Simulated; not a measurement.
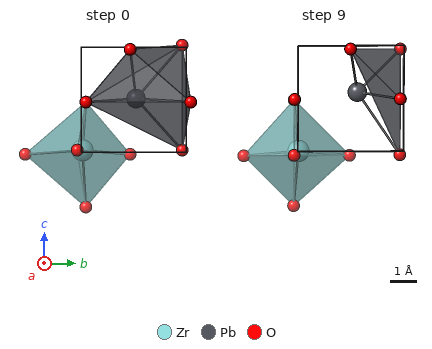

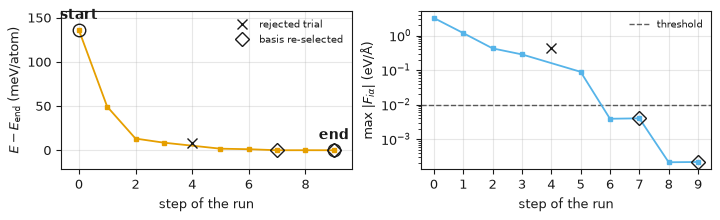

First and last geometry of a relaxation of crystalline ZrPbO3 (set up in P1), with the history of the run. A polyhedral model of the cell of the calculation, seen along the a axis.

Case: all atoms moved at random, sigma 0.15 Å for each component; relaxed back.

Method: DFT PBEsol, scalar-relativistic, plane waves, PAW.

Input
```yaml
crystal:
  lattice:
    - [4.1412871314, 0.0, 0.0]
    - [0.0, 4.1412871314, 0.0]
    - [0.0, 0.0, 4.1412871314]
  atoms:
    - { symbol: Zr, position: [0.0181394192, 0.0110734481, 0.0167468344] }
    - { symbol: Pb, position: [0.5175743965, 0.5207605569, 0.5093881398] }
    - { symbol: O, position: [0.4998459405, -0.0396366149, 0.0188373696] }
    - { symbol: O, position: [-0.0187676745, 0.042730247, 0.476234913] }
    - { symbol: O, position: [-0.0167920817, 0.4650723629, -0.0212072569] }
basis:
  ecutwfc: 420
kpoints:
  mp_grid: { grid: [6, 6, 6] }
hamiltonian:
  xc: pbesol
scf:
  occupations: { method: gaussian, width: 0.05 }
output:
  forces: true
  stress: true
  eigenvalues: true
relax:
  adjacent_minimum: "off"
  f_tol: 0.01
  max_steps: 80
  cell: { stress_tol: 0.1 }
```

Command:
```bash
dft run input.yaml --threads 2 --pin off --max-ram 5120MiB --backend cpu --events-out ev --progress --plain --runs-dir out
```

Question: What do the curves and the structures tell?

Answer: It converged. The atom that moves furthest relative to the cell is Pb2 (0.34 Å roughly along [1 1 1]). By element the largest moves are Pb 0.34 Å, O 0.33 Å, Zr 0.04 Å. The volume changes by +2.2 %, with a 4.141 → 4.171 Å (+0.7 %), b = c 4.141 → 4.172 Å (+0.7 %), α 90.0° → 89.4°, β 90.0° → 89.4°, γ 90.0° → 89.4°. Among the contacts that change: Pb2–O4 2.895 → 2.417 Å, Pb2–O3 2.788 → 2.417 Å, Pb2–O5 2.748 → 2.417 Å, Pb2–O3 (another image) 2.729 → 3.002 Å. Among the angles between lasting bonds that change: O4–Zr1–O5 89.1° → 79.5°, O4–Zr1–O5 90.5° → 99.2°, O4–Zr1–O5 81.6° → 89.8°. The space group (tolerance 0.01 Å) goes from P1 (No. 1) to R3m (No. 160). The energy falls by 136 meV per atom in 6 accepted moves (9 points after the start). The largest force component goes from 3.2 to 0.00022 eV/Å. The pressure goes from 4.58 to 0.01 GPa. The line search rejected the trial step at point 4 of the run, counted from 0. The SCF was repeated twice at an unchanged geometry on a basis and grid sized afresh for the cell, which shifted the energy by 1.2 meV per atom at most. Cost: 43 s on 2 threads of AMD EPYC 9R45 96-Core Processor (Zen 5), on a shared host, peak memory 0.56 GiB.
